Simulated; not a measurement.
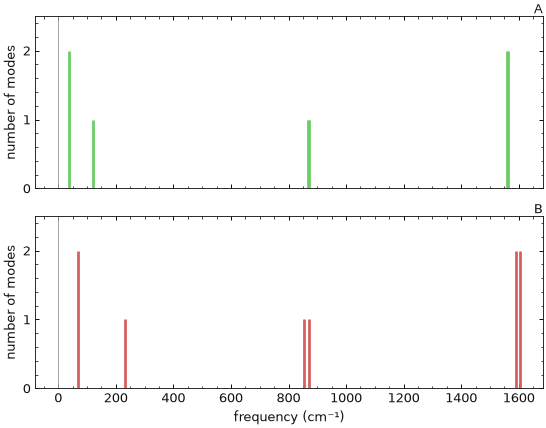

The figure compares two calculations of the zone-centre optical phonon frequencies (the three acoustic modes are left out). The first is for C, space group P6_3/mmc (No. 194).

Starting cell:
```cif
data_structure
_symmetry_space_group_name_H-M 'P 1'
_symmetry_Int_Tables_number 1
_cell_length_a 2.4650
_cell_length_b 2.4650
_cell_length_c 6.7384
_cell_angle_alpha 90.000
_cell_angle_beta 90.000
_cell_angle_gamma 120.000
_cell_volume 35.46
loop_
_atom_site_label
_atom_site_type_symbol
_atom_site_fract_x
_atom_site_fract_y
_atom_site_fract_z
_atom_site_occupancy
C1 C 0.00000 0.00000 0.00250 1
C2 C 0.00000 0.00000 0.50250 1
C3 C 0.33333 0.66667 0.00250 1
C4 C 0.66667 0.33333 0.50250 1
```

How it was computed, with an electronic-structure code: harmonic phonon frequencies at the zone centre with atoms at rest in the given cell, without the long-range term of polar modes, the three translations left out, imaginary frequencies are negative; plane waves with PAW datasets, Γ-centred k mesh. Level: PBE with D3(BJ), no spin polarisation.

- wave cutoff: 420 eV
- k mesh: 18×18×6
- occupations: Fermi–Dirac
- smearing width: 0.15 eV
- pressure: 0 GPa
- phonon method: linear response

In the second, the cell is compressed by 12.1 % in volume, to 7.79 Å³/atom, with shape and atoms relaxed (pressure 8 GPa against 0). The second calculation uses k mesh 18×18×8.

> Which of A and B is the second calculation, and what did the change do?

B. The highest mode rises from 1562.8 to 1603.6 cm⁻¹ (+2.6 %) and the lowest optical mode rises from 38.4 to 69.3 cm⁻¹ (+80 %). The shift of the highest mode amounts to a Grüneisen parameter of 0.20.

For both, limits of the calculation: metal sensitive to the k mesh; symmetry narrowed by fft grid.

Time and hardware: of two timed runs behind this (PBE+D3(BJ) phonon), the shorter took 26 s of wall time and the longer 63 s, on one thread of AMD EPYC 9R45 (Zen 5) or Intel Xeon Platinum 8488C (Sapphire Rapids). Launch command: `dft run input.yaml --threads 1 --pin off --max-ram 3072MiB --backend cpu --events-out ev --progress --plain --runs-dir out`. The hosts were shared with other jobs. The program was a development build.
